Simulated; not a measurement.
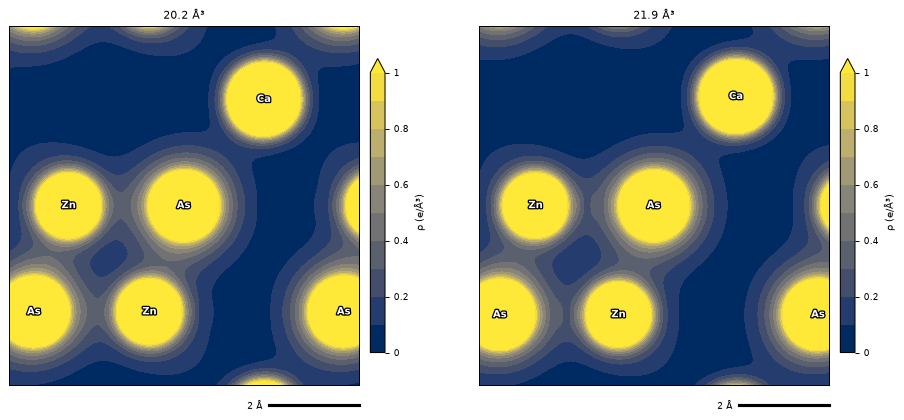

CaZn2As2. The valence electron density of cells scaled evenly to different volumes (given per atom above each panel), on the (110) plane of each (indices in the axes of the cell below), at one length scale and on one colour scale.

The calculation used Kohn-Sham DFT of a periodic cell, PBE, built-in PAW.

The density is the valence pseudo-density of a PAW calculation; it isn't the true density close to the nuclei.

The largest cell:

```cif
data_structure
_symmetry_space_group_name_H-M 'P 1'
_symmetry_Int_Tables_number 1
_cell_length_a 4.2168
_cell_length_b 4.2168
_cell_length_c 7.1022
_cell_angle_alpha 90.000
_cell_angle_beta 90.000
_cell_angle_gamma 120.000
_cell_volume 109.37
loop_
_atom_site_label
_atom_site_type_symbol
_atom_site_fract_x
_atom_site_fract_y
_atom_site_fract_z
_atom_site_occupancy
As1 As 0.66667 0.33333 0.74170 1
As2 As 0.33333 0.66667 0.25830 1
Zn1 Zn 0.66667 0.33333 0.36970 1
Zn2 Zn 0.33333 0.66667 0.63030 1
Ca1 Ca 0.00000 0.00000 0.00000 1
```

| volume (Å³/atom) | Zn–As contact in the plane (Å) | ρ at its midpoint (e/Å³) | pressure (GPa) | gap on the mesh (eV) | 
| --- | --- | --- | --- | --- |
| 20.19 | 2.493 | 0.408 | 3.9 | 0.54 | 
| 21.03 | 2.527 | ? | ? | ? | 
| 21.87 | 2.560 | 0.368 | −1.3 | 0.34 | 

> Estimate the missing row, and compare with the calculation.

Over the known rows ln ρ falls by 1.54 per Å of Zn–As distance (the line through the two), which gives 0.387 e/Å³ at 2.527 Å; the calculation gives 0.387 e/Å³. For the pressure, a straight line in volume between the neighbouring rows gives 1.3 GPa; the calculation gives 1.0. For the gap on the mesh, a straight line in volume between the neighbouring rows gives 0.44 eV; the calculation gives 0.44.

Timing: 3 timed runs behind this (PBE single point; inputs of 5 atoms) took 3.4 to 3.9 s of wall time each, on 2 threads of AMD EPYC 7B13 (Zen 3). Launch command: `dft run input.yaml --threads 2 --pin off --max-ram 5120MiB --backend cpu --events-out ev --progress --plain --runs-dir out`. The hosts were shared, so the times are rough. The program was a development build.
